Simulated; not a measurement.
HfSiO$_{4}$: band-structure calculation (part 2 of 2)

HfSiO$_{4}$ (12 atoms in the cell); DFT PBE, spin-orbit coupling, plane waves, PAW; cutoff 420 eV, 6×6×6 k-mesh, Gaussian smearing of 0.02 eV. The structure derives from an entry of the Crystallography Open Database.

Output, continued:
```
  k-point 2: bands = ["-50.7680", "-50.7680", "-50.7643", "-50.7643", "-25.1227", "-25.1227", "-25.0988", "-25.0988", "-17.5486", "-17.5486", "-17.5069", "-17.5069", "-17.4255", "-17.4255", "-17.3827", "-17.3827", "-9.0564", "-9.0564", "-8.5122", "-8.5122", "-7.5019", "-7.5019", "-7.4218", "-7.4218", "-7.2631", "-7.2631", "-7.2198", "-7.2198", "-7.1598", "-7.1598", "-7.1150", "-7.1150", "-1.6153", "-1.6153", "-1.6117", "-1.6117", "-1.6047", "-1.6047", "-1.6019", "-1.6019", "-1.5982", "-1.5982", "-1.5941", "-1.5941", "0.1108", "0.1108", "0.1142", "0.1142", "0.1152", "0.1152", "0.1259", "0.1259", "0.1354", "0.1354", "0.1363", "0.1363", "0.1380", "0.1380", "0.1466", "0.1466", "2.8304", "2.8304", "4.0051", "4.0051", "4.3614", "4.3614", "4.5349", "4.5349", "4.5995", "4.5995", "5.3990", "5.3990", "5.5311", "5.5311", "5.6152", "5.6152", "6.0005", "6.0005", "6.1504", "6.1504", "6.6029", "6.6029", "6.8068", "6.8068", "7.1318", "7.1318", "7.3765", "7.3765", "7.6410", "7.6410", "8.1394", "8.1394", "8.3501", "8.3501", "8.4104", "8.4104", "8.5449", "8.5449", "8.7684", "8.7684", "8.7997", "8.7997", "8.8779", "8.8779", "9.0559", "9.0559", "9.2540", "9.2540", "15.0125", "15.0125", "15.0629", "15.0629", "15.6157", "15.6157", "15.8849", "15.8849", "16.2603", "16.2603", "16.5280", "16.5280", "16.9516", "16.9516", "17.3696", "17.3696", "17.5045", "17.5045", "18.5400", "18.5400", "19.0356", "19.0356", "19.1662", "19.1662"]
  k-point 29: bands = ["-50.7662", "-50.7662", "-50.7662", "-50.7662", "-25.1110", "-25.1110", "-25.1110", "-25.1110", "-17.5407", "-17.5407", "-17.5407", "-17.5407", "-17.3910", "-17.3910", "-17.3910", "-17.3910", "-8.8491", "-8.8491", "-8.8491", "-8.8491", "-7.6647", "-7.6647", "-7.6647", "-7.6647", "-7.1050", "-7.1050", "-7.1050", "-7.1050", "-6.9507", "-6.9507", "-6.9507", "-6.9507", "-1.6124", "-1.6124", "-1.6124", "-1.6124", "-1.6036", "-1.6036", "-1.6036", "-1.6036", "-1.5929", "-1.5929", "-1.5929", "-1.5929", "0.1182", "0.1182", "0.1182", "0.1182", "0.1231", "0.1231", "0.1231", "0.1231", "0.1335", "0.1335", "0.1335", "0.1335", "0.1439", "0.1439", "0.1439", "0.1439", "2.8143", "2.8143", "2.8143", "2.8143", "4.4937", "4.4937", "4.4937", "4.4937", "4.9297", "4.9297", "4.9297", "4.9297", "6.0002", "6.0002", "6.0002", "6.0002", "6.6250", "6.6250", "6.6250", "6.6250", "6.7087", "6.7087", "6.7087", "6.7087", "7.7132", "7.7132", "7.7132", "7.7132", "7.9157", "7.9157", "7.9157", "7.9157", "8.2059", "8.2059", "8.2059", "8.2059", "8.3409", "8.3409", "8.3409", "8.3409", "8.5822", "8.5822", "8.5822", "8.5822", "8.7564", "8.7564", "8.7564", "8.7564", "15.6379", "15.6379", "15.6379", "15.6379", "15.9935", "15.9935", "15.9935", "15.9935", "16.3796", "16.3796", "16.3796", "16.3796", "16.8947", "16.8947", "16.8947", "16.8947", "17.7655", "17.7655", "17.7655", "17.7655", "19.1038", "19.1038", "19.1038", "19.1038"]
--- Löwdin populations: 12 sites ---
  site symbol       q [e]
     0     Hf     24.4572
     1     Hf     24.4572
     2     Si      2.3406
     3     Si      2.3406
     4      O      6.7223
     5      O      6.7223
     6      O      6.7223
     7      O      6.7223
     8      O      6.7223
     9      O      6.7223
    10      O      6.7223
    11      O      6.7223
  spilling = 0.005799 (of n_electrons = 108.000000)
```

File populations.tsv:
```
# site	symbol	l	j	q
# orbitals = lowdin
# n_electrons = 108.000000
# spilling = 0.005799
0	Hf	0_5S	0.5	1.969733
0	Hf	0_6S	0.5	0.418176
0	Hf	1_5P	0.5	1.996498
0	Hf	1_5P	1.5	3.989629
0	Hf	2_5D	1.5	0.847212
0	Hf	2_5D	2.5	1.238767
0	Hf	3_4F	2.5	5.998850
0	Hf	3_4F	3.5	7.998378
1	Hf	0_5S	0.5	1.969733
1	Hf	0_6S	0.5	0.418176
1	Hf	1_5P	0.5	1.996498
1	Hf	1_5P	1.5	3.989629
1	Hf	2_5D	1.5	0.847212
1	Hf	2_5D	2.5	1.238767
1	Hf	3_4F	2.5	5.998850
1	Hf	3_4F	3.5	7.998378
2	Si	0_3S	0.5	0.730177
2	Si	1_3P	0.5	0.537114
2	Si	1_3P	1.5	1.073342
3	Si	0_3S	0.5	0.730177
3	Si	1_3P	0.5	0.537114
3	Si	1_3P	1.5	1.073342
4	O	0_2S	0.5	1.653028
4	O	1_2P	0.5	1.692548
4	O	1_2P	1.5	3.376675
5	O	0_2S	0.5	1.653028
5	O	1_2P	0.5	1.692548
5	O	1_2P	1.5	3.376675
6	O	0_2S	0.5	1.653028
6	O	1_2P	0.5	1.692548
6	O	1_2P	1.5	3.376675
7	O	0_2S	0.5	1.653028
7	O	1_2P	0.5	1.692548
7	O	1_2P	1.5	3.376675
8	O	0_2S	0.5	1.653028
8	O	1_2P	0.5	1.692548
8	O	1_2P	1.5	3.376675
9	O	0_2S	0.5	1.653028
9	O	1_2P	0.5	1.692548
9	O	1_2P	1.5	3.376675
10	O	0_2S	0.5	1.653028
10	O	1_2P	0.5	1.692548
10	O	1_2P	1.5	3.376675
11	O	0_2S	0.5	1.653028
11	O	1_2P	0.5	1.692548
11	O	1_2P	1.5	3.376675
```

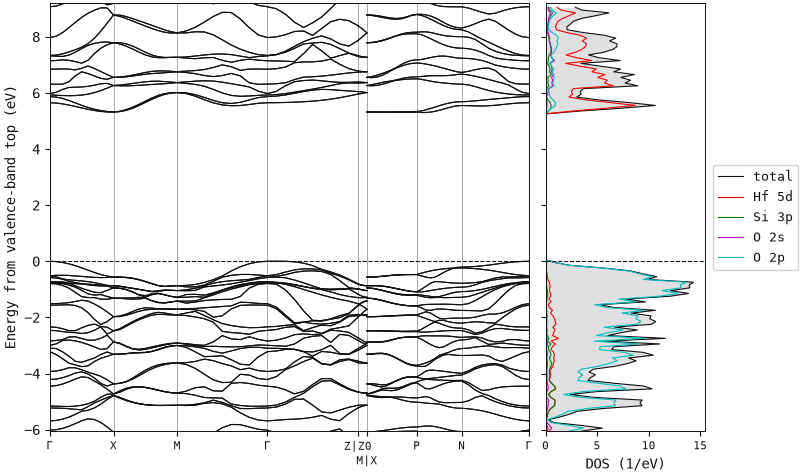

Figure 1. Band structure along Γ–X–M–Γ–Z|Z0–M|X–P–N–Γ and density of states (projected on Löwdin-orthogonalised atomic shells), with energies from the valence-band top. There is a gap of 5.30 eV on this path, indirect, from Γ to P.

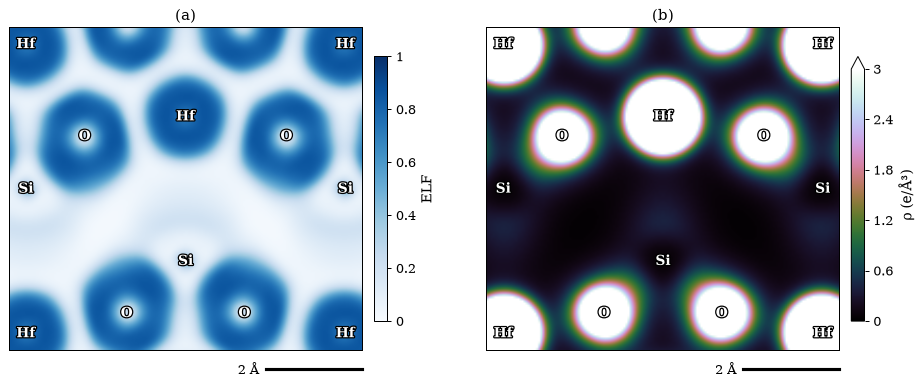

Figure 2. (a) ELF; (b) valence electron density on the (100) plane of the conventional cell. The section cuts through Hf, Si and O sites. Si–O (1.64 Å): the density is about 1.2 e/Å³ at the midpoint; the ELF peaks at about 0.85 between the atoms, which marks a shared but strongly polarised pair. Hf–O (2.14 Å): ρ at the midpoint is about 0.64 e/Å³; the ELF peaks at about 0.85 in the valence shell of O, 0.6 Å from its nucleus, and drops to about 0.15 between the two atoms. Hf–O (2.28 Å): ρ is about 0.46 e/Å³ halfway; the ELF peaks at about 0.85 in the valence shell of O, 0.7 Å from its nucleus, and drops to about 0.15 between the two atoms. Away from the nuclei the density in this plane falls to 0.04 e/Å³ at its lowest. The strong features right at Hf lie inside the PAW spheres (semicore, d or f shells) and say nothing about bonding. The plotted fields are those of the smooth pseudo-waves, so they aren't physical inside the PAW spheres.

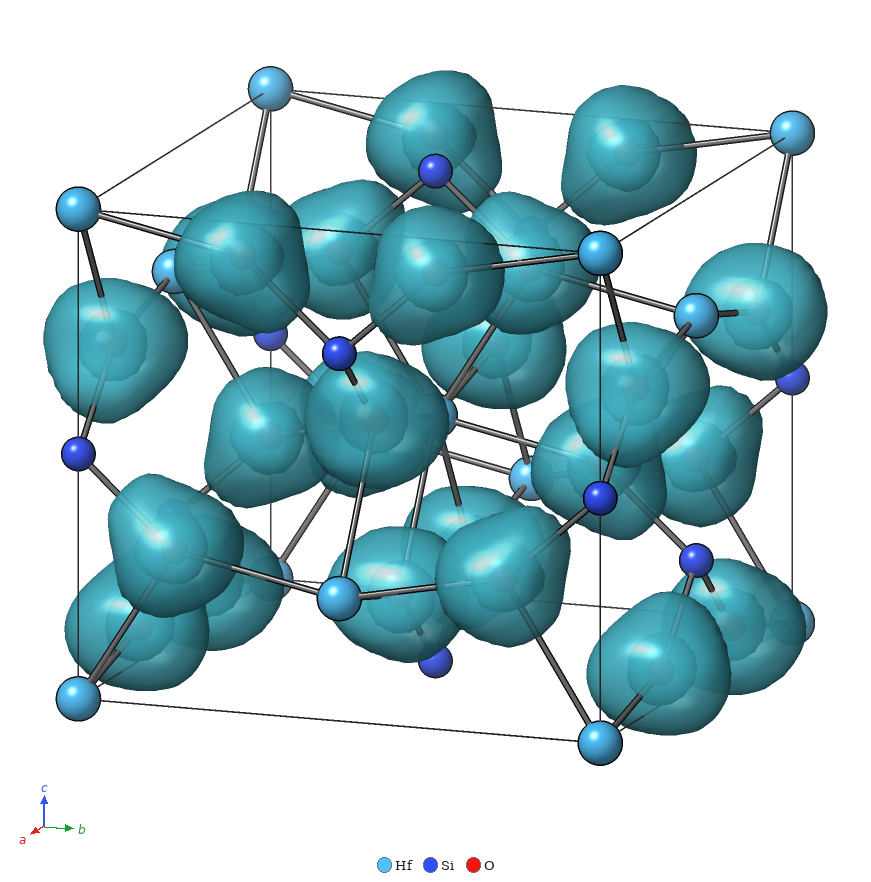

Figure 3. Isosurface of the electron localisation function at 0.75 (cyan), seen slightly off an axis. Core shells and regions of very low density are left out. Sticks mark near contacts. The outline is the cell set on symmetry axes. Hf–O (2.14 Å): the ELF peaks at about 0.85 in the valence shell of O, 0.6 Å from its nucleus, and drops to about 0.15 between the two atoms.

The run was set up as follows.

Input file:
```yaml
crystal:
  lattice:
    - [-3.3227451987, 3.3227451987, 3.0072237606]
    - [3.3227451987, -3.3227451987, 3.0072237606]
    - [3.3227451987, 3.3227451987, -3.0072237606]
  atoms:
    - { symbol: Hf, position: [0.75, 0.25, 0.5] }
    - { symbol: Hf, position: [0.0, 0.0, 0.0] }
    - { symbol: Si, position: [0.25, 0.75, 0.5] }
    - { symbol: Si, position: [0.5, 0.5, 0.0] }
    - { symbol: O, position: [0.1347369477, 0.3189317715, 0.8158051761] }
    - { symbol: O, position: [0.0689317715, 0.7531265954, 0.6841948239] }
    - { symbol: O, position: [0.5031265954, 0.3189317715, 0.1841948239] }
    - { symbol: O, position: [0.0689317715, 0.3847369477, 0.3158051761] }
    - { symbol: O, position: [0.6152630523, 0.9310682285, 0.6841948239] }
    - { symbol: O, position: [0.6810682285, 0.8652630523, 0.1841948239] }
    - { symbol: O, position: [0.2468734046, 0.9310682285, 0.3158051761] }
    - { symbol: O, position: [0.6810682285, 0.4968734046, 0.8158051761] }
basis:
  ecutwfc: 420
kpoints:
  mp_grid: { grid: [6, 6, 6] }
  band_path:
    path:
      - [[0.0, 0.0, 0.0], [0.0, 0.0, 0.5], [-0.5, 0.5, 0.5], [0.0, 0.0, 0.0], [0.45477523, 0.45477523, -0.45477523]]
      - [[-0.45477523, 0.54522477, 0.45477523], [-0.5, 0.5, 0.5]]
      - [[0.0, 0.0, 0.5], [0.25, 0.25, 0.25], [0.0, 0.5, 0.0], [0.0, 0.0, 0.0]]
    npoints: 10
hamiltonian:
  xc: pbe
scf:
  occupations: { method: gaussian, width: 0.02 }
output:
  forces: true
  stress: true
  eigenvalues: true
  populations: true
  dos: { projected: true, de: 0.02 }
  bader: false
  write_density: true
  write_potential: true
  elf: true
  volumetric_format: npy
magnetization:
  noncollinear: true
  spin_orbit: true
```

Launch command:
```bash
dft run input.yaml --threads 2 --pin off --max-ram 5120MiB --backend cpu --events-out ev --progress --plain --runs-dir out
```

Summary:

- outcome: converged
- space group (tolerance 0.01 Å): I4₁/amd (141)
- electrons treated: 108
- free energy: −37308.9838 eV
- Fermi energy: 12.279 eV
- gap on the k-point mesh: 5.31 eV
- gap on the band path: 5.30 eV
- net moment of the cell: 0.00 μB
- integrated absolute moment: 0.00 μB
- pressure: −0.14 GPa
- largest force (length of the vector): 0.012 eV/Å
- hardware: 2 threads of Arm Neoverse V1, 24 GiB of memory available, shared host
- wall time: 6 min (CPU time 12 min)
- peak memory: 2.1 GiB
